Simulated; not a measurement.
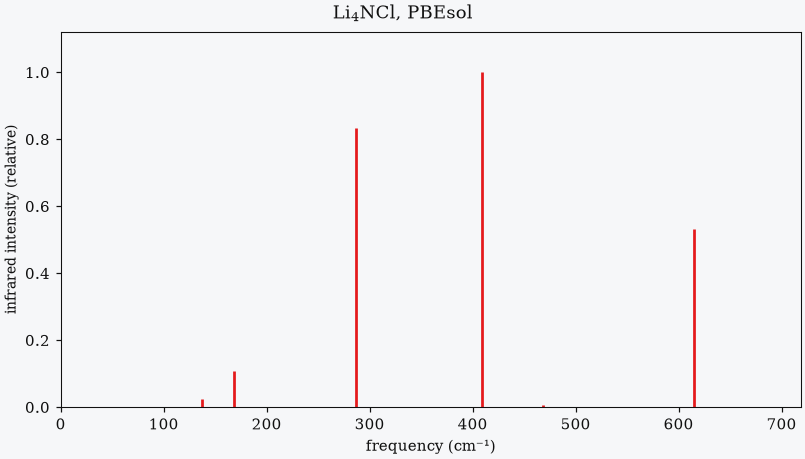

The figure shows the infrared spectrum of the zone-centre phonons for Li₄NCl, space group R-3m (No. 166). The spectrum is scaled to its strongest line. These are zero-field (TO) frequencies; inactive modes don't show.

The given structure:
```
Li N Cl
1.0
     1.80617    1.04279    6.54672
    -1.80617    1.04279    6.54672
     0.00000   -2.08559    6.54672
Li N Cl
4 1 1
Direct
  0.90313 0.90313 0.90313
  0.09687 0.09687 0.09687
  0.65480 0.65480 0.65480
  0.34520 0.34520 0.34520
  0.00000 0.00000 0.00000
  0.50000 0.50000 0.50000
```

Computed with an electronic-structure code: perturbation theory at the zone centre of a relaxed insulator, optical modes (intensities summed over a level), dielectric tensors and Born charges, a negative frequency is imaginary, spin-unpolarised plane waves. Level: PBEsol.

periodic directions 3; potentials PAW; wave cutoff 420 eV; k mesh 8×8×8.

### Which are the strongest infrared lines?

The strongest infrared line is at 409.4 cm⁻¹, followed by 286.7 (83 % of it), 615.0 (53 % of it) and 168.0 (11 % of it).

The PBEsol phonon run behind this took 1.8 min on 4 threads of Arm Neoverse V1, with a peak memory of 1.2 GiB. Launch command: `dft run input.yaml --threads 4 --pin off --max-ram 5529MiB --backend cpu --events-out ev --progress --plain --runs-dir out`. The host was shared with other jobs. The program was a development build.
